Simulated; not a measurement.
## Single-point calculation, with input and output: Al$_{5}$Cu$_{2}$ (part 1 of 2)

Al$_{5}$Cu$_{2}$ (slab, 14 atoms in the cell), computed with DFT r2SCAN, scalar-relativistic, plane waves, PAW, no spin polarisation.

The structure derives from a Materials Project entry. It belongs to a series of runs on one base structure; here: (0 0 1) slab cut from the bulk. Figures and captions count atoms from 1; the log counts them from 0 in places.

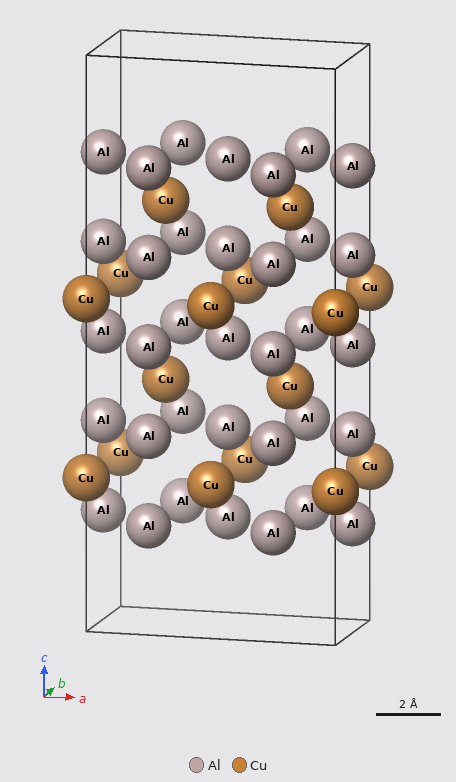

Fig. 1: The structure as given in the input (spheres-only view of the 2 × 1 repeat of the cell, with the vacuum cut short, seen slightly off an axis). An atom can appear more than once, as a periodic image.

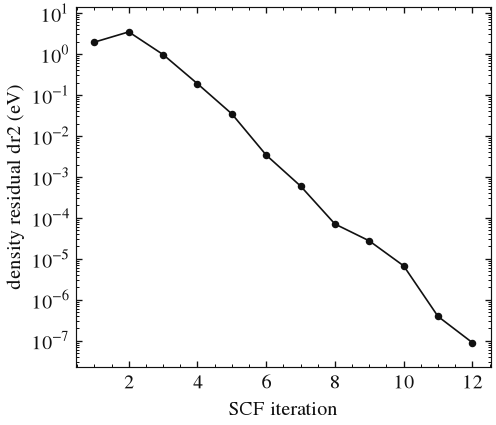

Fig. 2: Convergence of the self-consistent field: density residual dr2 against the SCF iteration. The residual falls almost steadily, with no more than small rises.

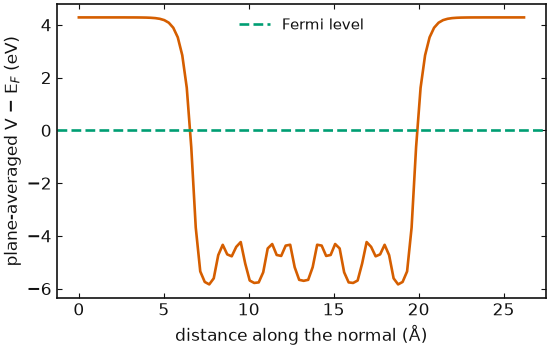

Fig. 3: Plane average of the electrostatic potential energy of an electron across the cell, from the Fermi level. The vacuum level lies 4.28 eV above the Fermi level.

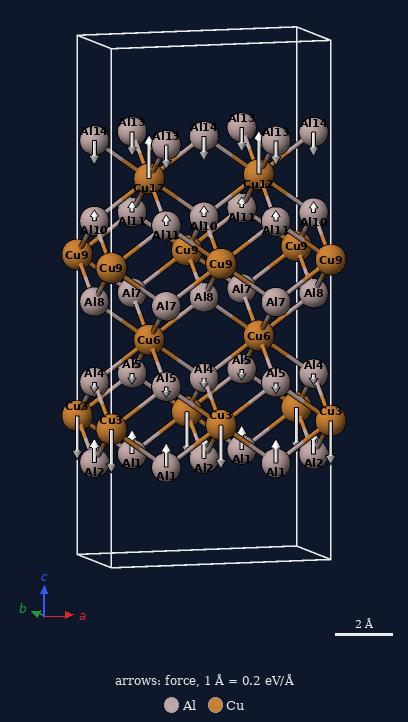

Fig. 4: Forces on the atoms as white arrows (ball-and-stick view of the 2 × 1 repeat of the cell, with the vacuum cut short, seen slightly off an axis; atoms are numbered from 1 in the order of the input). The largest act on Cu3, Cu12 (0.32 eV/Å); Al1, Al2, Al13, Al14 (0.18 eV/Å). The geometry is not a stationary point of this energy.

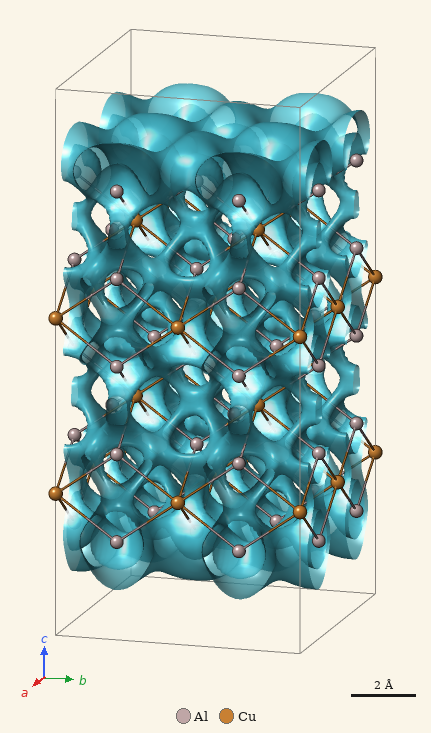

Fig. 5: Isosurface of the ELF at 0.6 (cyan), seen slightly off an axis. Core shells and regions of very low density are left out. Sticks mark near contacts. The ELF exceeds this value in sheets that run through the cell in two directions, counted in one cell of 14 atoms. Profiles from the grid: Al–Cu (2.48 Å): the ELF peaks at about 0.65 between the atoms. In a PAW calculation such maps are meaningful between the atoms, not at the nuclei.

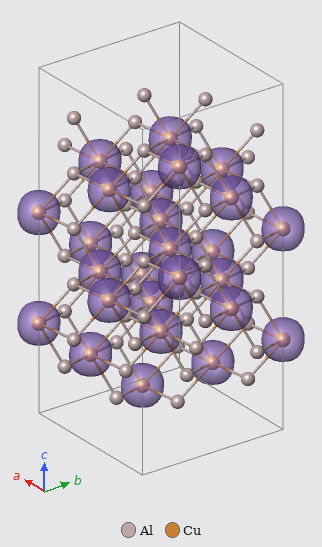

Fig. 6: Isosurface of the valence charge density (pseudo) at 0.4 e/Å³ (purple), seen at an oblique angle. Sticks mark near contacts. At this value the density breaks into separate islands; it holds about 65 % of the electrons treated as valence (semicore included). It is pinched off along the Al–Cu (2.48 Å) contacts. On the grid the lowest density along these lines, outside the cores, is 0.27 e/Å³ (Al–Cu, 2.48 Å).

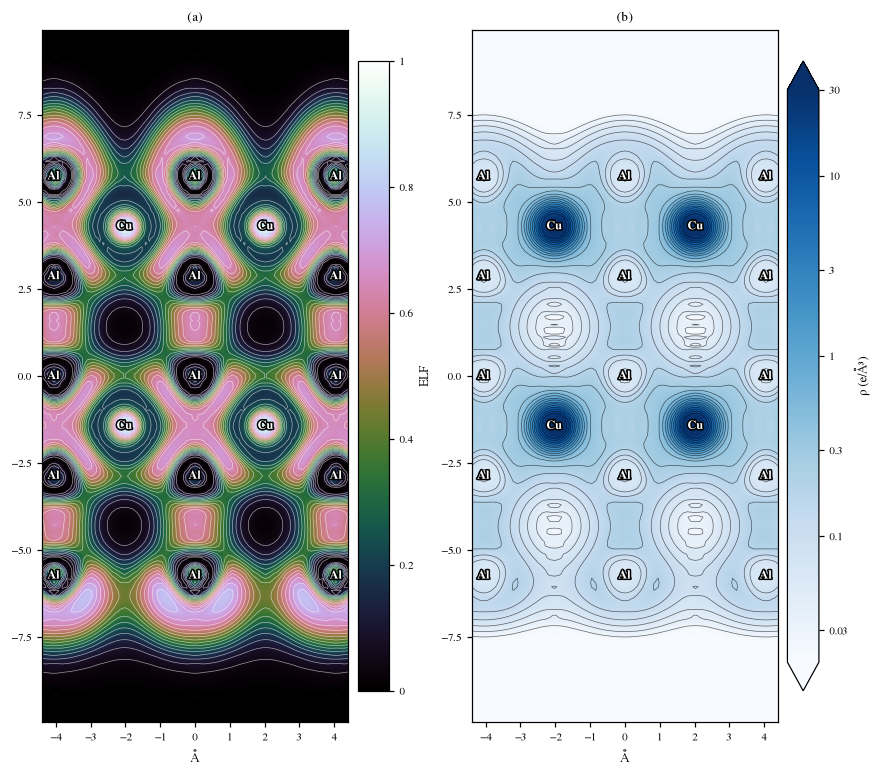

Fig. 7: (a) electron localisation function; (b) valence electron density on the (100) plane of the calculation cell, a cut from vacuum to vacuum. Al–Cu (2.48 Å): ρ at the midpoint is about 0.32 e/Å³; the ELF peaks at about 0.70 between the atoms. The density dies away to nearly zero in the vacuum. The strong features right at Cu lie inside the PAW spheres (semicore, d or f shells) and say nothing about bonding.

The input that produced these results follows, with the program's output.

## Input
```yaml
crystal:
  lattice:
    - [4.0547150338, 0.0, 0.0]
    - [0.0, 4.0547150338, 0.0]
    - [0.0, 0.0, 26.4679500544]
  atoms:
    - { symbol: Al, position: [0.5, 0.0, 0.2833615745] }
    - { symbol: Al, position: [0.0, 0.5, 0.2833615745] }
    - { symbol: Cu, position: [0.0, 0.0, 0.3375211808] }
    - { symbol: Al, position: [0.0, 0.5, 0.3916807872] }
    - { symbol: Al, position: [0.5, 0.0, 0.3916807872] }
    - { symbol: Cu, position: [0.5, 0.5, 0.4458403936] }
    - { symbol: Al, position: [0.5, 0.0, 0.5] }
    - { symbol: Al, position: [0.0, 0.5, 0.5] }
    - { symbol: Cu, position: [0.0, 0.0, 0.5541596064] }
    - { symbol: Al, position: [0.0, 0.5, 0.6083192128] }
    - { symbol: Al, position: [0.5, 0.0, 0.6083192128] }
    - { symbol: Cu, position: [0.5, 0.5, 0.6624788192] }
    - { symbol: Al, position: [0.5, 0.0, 0.7166384255] }
    - { symbol: Al, position: [0.0, 0.5, 0.7166384255] }
basis:
  ecutwfc: 500
kpoints:
  mp_grid: { grid: [9, 9, 1] }
hamiltonian:
  xc: r2scan
scf:
  occupations: { method: gaussian, width: 0.1 }
output:
  forces: true
  stress: true
  eigenvalues: true
  write_density: true
  write_potential: true
  elf: true
  volumetric_format: npy
efield:
  axis: 3
  dipole_correction: true
  ramp_width: 0.04
```

Launch command:
```bash
dft run input.yaml --threads 2 --pin off --max-ram 5120MiB --backend cpu --events-out ev --progress --plain --runs-dir out
```

## What the program printed
```
Engine: dft, x86_64-unknown-linux-gnu
Pseudopotentials: kind: paw
Pseudopotential: Al, paw, valence charge 3, recommended cutoff 500 eV (meta_gga), Al.paw
Pseudopotential: Cu, paw, valence charge 19, recommended cutoff 500 eV (meta_gga), Cu.paw
Functional definition: r2SCAN
  parameter k0 = 0.174
  parameter k1 = 0.065
  parameter a1 = 4.9479
  exchange = r2scan_x(k0 = k0, k1 = k1, a1 = a1)
  correlation = r2scan_c
Crystal: 14 atoms, lattice volume = 435.152 Å³
Basis set: ecut = 500 eV, 11169 PW (Γ), exchange–correlation on 120×120×800 points (64 copies of the dense FFT grid, shifted against one another)
Bands: 67, of which v1, the nominal top of the filled ones, is band 53 counted from 1 (52 counted from 0)
Symmetry: 8 space group operations
k-points: 15 of 81
Non-local potential: Al, projectors of the file, l = 0: 2, l = 1: 2, l = 2: 1
Non-local potential: Cu, projectors of the file, l = 0: 3, l = 1: 2, l = 2: 3, l = 3: 1
PAW form: soft (Blöchl's): semilocal exchange-correlation on the pseudo side does not see the compensation charge
PAW frozen core: Al, regenerated for the run's functional (the file was generated under x = pbe(κ = 0.804, μ = 0.2195149727645171), c = pbe(β = 0.06672455060314922))
PAW frozen core: Cu, regenerated for the run's functional (the file was generated under x = pbe(κ = 0.804, μ = 0.2195149727645171), c = pbe(β = 0.06672455060314922))
PAW one-centre angular grid: Al, 302 points (default); XC on 160 Gauss nodes
PAW one-centre angular grid: Cu, 590 points (default); XC on 160 Gauss nodes
Initial density: superposition of atomic densities (neutral atoms: chi_scale 0, normalization atom), corrected by the library's trained network
Initial wavefunctions: pseudopotential atomic-orbital guess
Functional: x = r2scan, c = r2scan; τ floored in thin density (d = 2e-4 eV/Å³)
```

The r2SCAN single point behind this (14 atoms in its input) took 20 s on 2 threads of AMD EPYC 9R45 (Zen 5), with a peak memory of 1.6 GiB. The host was shared, and the program was a development build.
